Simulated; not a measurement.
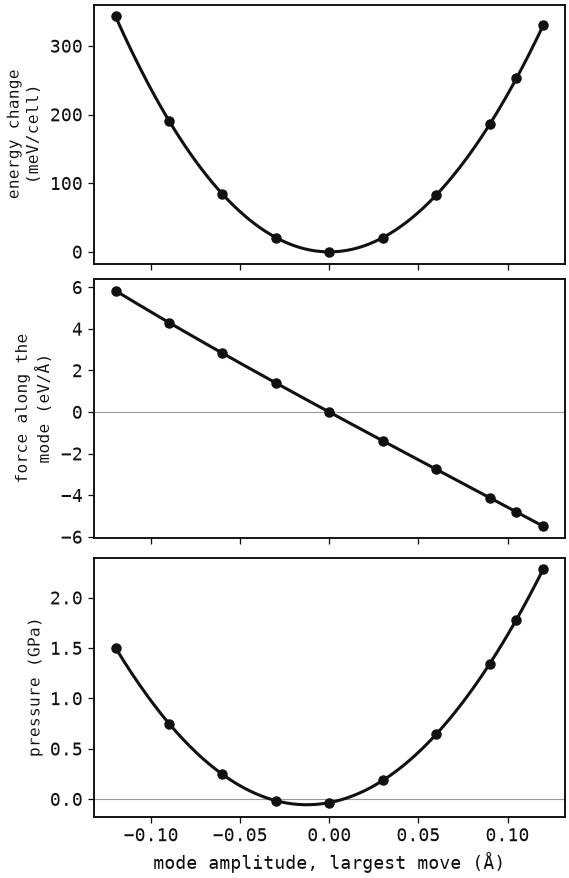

Plotted: energy change, force along the mode and pressure against mode amplitude for SiNi, space group P2_13 (No. 198).

Structure:
```yaml
crystal:
  lattice:
    - [4.46481, 0.00000, 0.00000]
    - [0.00000, 4.46481, 0.00000]
    - [0.00000, 0.00000, 4.46481]
  atoms:
    - { symbol: Si, position: [0.84692, 0.84692, 0.84692] }
    - { symbol: Si, position: [0.65308, 0.15308, 0.34692] }
    - { symbol: Si, position: [0.34692, 0.65308, 0.15308] }
    - { symbol: Si, position: [0.15308, 0.34692, 0.65308] }
    - { symbol: Ni, position: [0.14873, 0.14873, 0.14873] }
    - { symbol: Ni, position: [0.35127, 0.85127, 0.64873] }
    - { symbol: Ni, position: [0.64873, 0.35127, 0.85127] }
    - { symbol: Ni, position: [0.85127, 0.64873, 0.35127] }
```

Displacement pattern for amplitude 1 (x, y, z for each atom, in the order of the cell):
```csv
atom,x,y,z
Si1,-0.58,-0.58,-0.58
Si2,0.58,0.58,-0.58
Si3,-0.58,0.58,0.58
Si4,0.58,-0.58,0.58
Ni5,0.03,0.03,0.03
Ni6,-0.03,-0.03,0.03
Ni7,0.03,-0.03,-0.03
Ni8,-0.03,0.03,-0.03
```

Calculation: a normal mode of the cell frozen into a crystal at growing amplitude, by plane-wave density functional theory with PAW datasets, free energies less that of the undisturbed cell, pressure positive in compression; scalar-relativistic. Level: r2SCAN, no spin polarisation.

```json
{"setting": "wave cutoff", "value": "500 eV"}
{"setting": "k mesh", "value": "10×10×10"}
{"setting": "occupations", "value": "Gaussian"}
{"setting": "smearing width", "value": "0.15 eV"}
{"setting": "k shift", "value": "(0, 0, 0) (mesh steps)"}
{"setting": "start", "value": "relaxed"}
```

Is the given structure stable along this path?

Answer. Yes: the energy rises on both sides of the starting structure, which is therefore a minimum along this path.

How does the force along the mode vary with mode amplitude?

Answer. It falls from 5.8 eV/Å at mode amplitude −0.120 Å to −5.5 eV/Å at 0.120 Å, and changes sign near 0.000 Å.

Note: no spin polarisation, a magnetic state may lie lower.

The computed values:

```json
{"mode amplitude, largest move (Å)": "-0.120", "energy change (meV/cell)": "343.0", "force along the mode (eV/Å)": "5.8", "pressure (GPa)": "1.503"}
{"mode amplitude, largest move (Å)": "-0.090", "energy change (meV/cell)": "191.1", "force along the mode (eV/Å)": "4.3", "pressure (GPa)": "0.751"}
{"mode amplitude, largest move (Å)": "-0.060", "energy change (meV/cell)": "84.2", "force along the mode (eV/Å)": "2.8", "pressure (GPa)": "0.246"}
{"mode amplitude, largest move (Å)": "-0.030", "energy change (meV/cell)": "20.9", "force along the mode (eV/Å)": "1.4", "pressure (GPa)": "-0.015"}
{"mode amplitude, largest move (Å)": "0.000", "energy change (meV/cell)": "0.0", "force along the mode (eV/Å)": "0.0", "pressure (GPa)": "-0.034"}
{"mode amplitude, largest move (Å)": "0.030", "energy change (meV/cell)": "20.8", "force along the mode (eV/Å)": "-1.4", "pressure (GPa)": "0.186"}
{"mode amplitude, largest move (Å)": "0.060", "energy change (meV/cell)": "82.9", "force along the mode (eV/Å)": "-2.8", "pressure (GPa)": "0.645"}
{"mode amplitude, largest move (Å)": "0.090", "energy change (meV/cell)": "185.9", "force along the mode (eV/Å)": "-4.1", "pressure (GPa)": "1.344"}
{"mode amplitude, largest move (Å)": "0.105", "energy change (meV/cell)": "252.8", "force along the mode (eV/Å)": "-4.8", "pressure (GPa)": "1.783"}
{"mode amplitude, largest move (Å)": "0.120", "energy change (meV/cell)": "330.0", "force along the mode (eV/Å)": "-5.5", "pressure (GPa)": "2.282"}
```

Time and hardware: 10 of the runs behind this (r2SCAN single point; inputs of 8 atoms) took 16 to 29 s of wall time each (median 18 s), on 2 threads of AMD EPYC 9R45 (Zen 5) or Intel Xeon 6975P-C (Granite Rapids). Launch command: `dft run input.yaml --threads 2 --pin off --max-ram 5120MiB --backend cpu --events-out ev --progress --plain --runs-dir out`. The hosts were shared, so the times are rough. The program was a development build.
